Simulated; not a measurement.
## Th: 6 runs along one coordinate

System: Th (Im-3m, 1 atom in the cell).
Method: Kohn-Sham DFT of a periodic cell, PBE, all-electron LAPW, scalar-relativistic, no spin polarisation.

The 6 runs differ only in the geometry, by an even scaling of the cell at fixed fractional positions. The structure derives from an entry of the Crystallography Open Database.

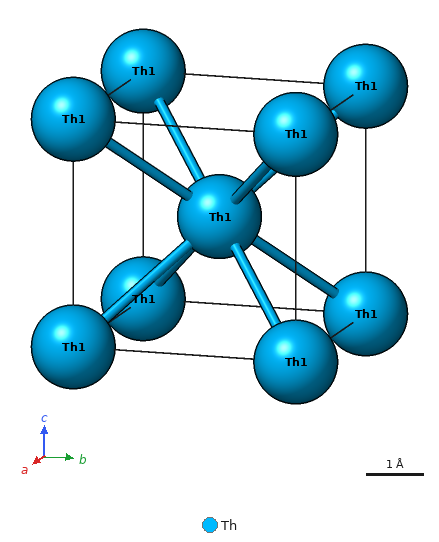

Figure 1. The structure of run 4 (ball-and-stick view of the cell 2 times as large as that of the calculation, set on its symmetry axes, seen slightly off an axis; atoms are numbered from 1 in the order of the input).

**Input of run 4**
```yaml
crystal:
  lattice:
    - [-2.0686096681, 2.0686096681, 2.0686096681]
    - [2.0686096681, -2.0686096681, 2.0686096681]
    - [2.0686096681, 2.0686096681, -2.0686096681]
  atoms:
    - { symbol: Th, position: [0.0, 0.0, 0.0] }
kpoints:
  mp_grid: { grid: [9, 9, 9] }
scf:
  occupations: { method: fermi_dirac, width: 0.05 }
hamiltonian:
  xc: pbe
  pseudopotentials: { kind: all_electron, lapw: { basis_error: 0.0005 } }
output:
  forces: true
  stress: true
  eigenvalues: true
```

Command:
```bash
dft run input.yaml --threads 2 --pin off --max-ram 6144MiB --backend cpu --events-out ev --progress --plain --runs-dir out
```

Lattice vectors (Å) and fractional positions of run 4:
```
  -2.068610    2.068610    2.068610
   2.068610   -2.068610    2.068610
   2.068610    2.068610   -2.068610
Th  0.000000  0.000000  0.000000
```

Run 2 differs from it as follows:
```diff
-    - [-2.0686096681, 2.0686096681, 2.0686096681]
-    - [2.0686096681, -2.0686096681, 2.0686096681]
-    - [2.0686096681, 2.0686096681, -2.0686096681]
+    - [-2.0412076381, 2.0412076381, 2.0412076381]
+    - [2.0412076381, -2.0412076381, 2.0412076381]
+    - [2.0412076381, 2.0412076381, -2.0412076381]
```

**Results, with one run withheld**

```csv
run,volume per atom (Å³),"free energy per atom, from the lowest run given (meV)",pressure (GPa)
1,33.325,0.00,−1.58
2,34.019,?,?
3,34.713,21.89,−3.42
4,35.408,38.47,−4.22
5,36.102,58.41,−4.97
6,36.796,81.48,−5.67
```

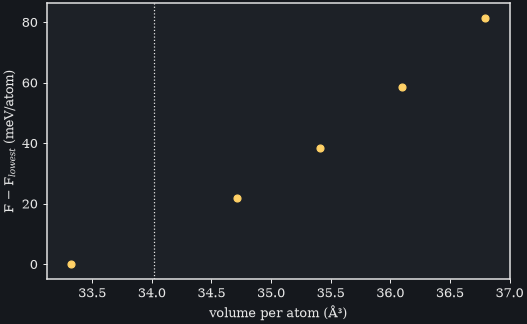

Figure 2. Free energy per atom of the runs given; the dotted line marks run 2.

What should run 2 give?

A cubic polynomial in V^(−2/3) (the Birch–Murnaghan form), fitted to the 5 runs given, misses them by under 0.01 meV per atom. With x = V^(−2/3) − 0.09304 Å⁻², it reads F = 34.06 − 14284 x + 1.345e+06 x² − 9.5634e+06 x³ (meV per atom). At run 2 it gives 8.98 meV per atom, and the run itself gives 8.96. The slope of the fit gives a pressure −dF/dV of −2.54 GPa there, and the run prints −2.54 GPa. The fit has no minimum inside this range.

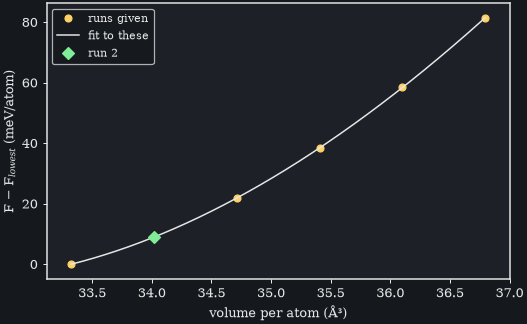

Figure 3. The fit and the withheld run.

**Output, shortened to warnings, some set-up lines, iterations and results (run 2)**
```
Basis set: ecut = 144.09220314084723 eV, 135 PW (Γ), exchange–correlation at level 2
Symmetry: 48 space group operations
k-points: 35 of 729
Initial density: superposition of atomic densities (chi_scale 0.1, normalization cell)
[...]
SCF iter   1: F=—  HF=-719302.623188 eV  |F-HF|=—  |Δ(HF+E_count)|=         —  Δρ=4.72e-3  dr2=8.04e-3  ethr=2.86e-5  ⟨swp⟩=3.6  Hψ=4451  notcnv=0
SCF iter   2: F=—  HF=-719302.623656 eV  |F-HF|=—  |Δ(HF+E_count)|=   4.67e-4  Δρ=3.33e-3  dr2=4.51e-3  ethr=2.86e-5  ⟨swp⟩=2.0  Hψ=2046  notcnv=0
SCF iter   3: F=—  HF=-719302.624098 eV  |F-HF|=—  |Δ(HF+E_count)|=   4.43e-4  Δρ=1.07e-3  dr2=6.76e-4  ethr=1.61e-5  ⟨swp⟩=2.0  Hψ=2048  notcnv=0
SCF iter   4: F=—  HF=-719302.624221 eV  |F-HF|=—  |Δ(HF+E_count)|=   1.23e-4  Δρ=2.48e-4  dr2=3.37e-5  ethr=1.20e-7  ⟨swp⟩=2.0  Hψ=3324  notcnv=0
SCF iter   5: F=—  HF=-719302.624178 eV  |F-HF|=—  |Δ(HF+E_count)|=   4.38e-5  Δρ=1.97e-4  dr2=1.33e-5  ethr=1.20e-7  ⟨swp⟩=2.5  Hψ=2067  notcnv=0
SCF iter   6: F=—  HF=-719302.624180 eV  |F-HF|=—  |Δ(HF+E_count)|=   2.18e-6  Δρ=6.23e-5  dr2=1.36e-6  ethr=4.74e-8  ⟨swp⟩=2.0  Hψ=2047  notcnv=0
SCF iter   7: F=—  HF=-719302.624180 eV  |F-HF|=—  |Δ(HF+E_count)|=   1.55e-7  Δρ=1.31e-5  dr2=5.88e-8  ethr=4.84e-9  ⟨swp⟩=2.0  Hψ=2047  notcnv=0
SCF iter   8: F=-719302.624179 eV  HF=-719302.624179 eV  |F-HF|=4.77e-9  |Δ(HF+E_count)|=   6.60e-8  Δρ=5.03e-6  dr2=5.80e-9  ethr=2.10e-10  ⟨swp⟩=2.0  Hψ=2048  notcnv=0
SCF 1 converged in 8 iterations: F = -719302.624179 eV  dr2 = 5.80e-9
SCF converged after 8 iterations
Free energy (F): -719302.624179 eV
Harris-Foulkes:  -719302.624179 eV  (|F-HF|=4.77e-9)
Internal energy: -719302.603682 eV  (E = F + TS)
E sigma→0 (E₀):  -719302.613931 eV
Entropy (-TS):   -0.020497 eV (-20.497 meV/atom)
Fermi energy:    19.755678 eV
--- Per-component energies (eV) ---
  E_band       = -1576.124306
  E_kinetic    = 858884.636572
  E_xc         = -12437.828194
  E_electrostatic = -1565749.412060  (all electrons and nuclei)
  E_smearing   = -0.020497  (= −TS)
  E_closure    = 0.000000  (closes the sum)
  E_atoms      = -719295.582643  (free atoms, spherical and without spin; not in F)
  Σ components = -719302.624179   (vs F -719302.624179, Δ=0.00e0)
  Basis errors (estimates in eV, not in F): energy 2.0e-4 per atom: plane waves 1.8e-4 (9.6e-5 summed), levels above the bands 6.5e-16, relativity 3.5e-8, radial functions 2.1e-5, core shells 5.4e-7; eigenvalues (radial functions only) 2.9e-7; not estimated: angular momenta, meshes, grids; target …
--- Forces (eV/Å), atoms counted from 1 ---
  atom   1  Th    -0.00000000     0.00000000    -0.00000000
  max |Σ_I F_I| component: 1.02e-30 eV/Å
--- Stress (GPa, compression-positive) ---
       -2.539887       0.000000       0.000000
        0.000000      -2.539887       0.000000
        0.000000       0.000000      -2.539887
  P = ⅓ Tr σ = -2.5399 GPa (-25.399 kbar)
```

Notes: Spin–orbit coupling is left out, which matters for Th.

Timing: 6 timed runs behind this (PBE single point) took 1.9 to 2 s of wall time each (median 2 s), on 2 threads of Arm Neoverse V1. The hosts were shared with other jobs. The program was a development build.
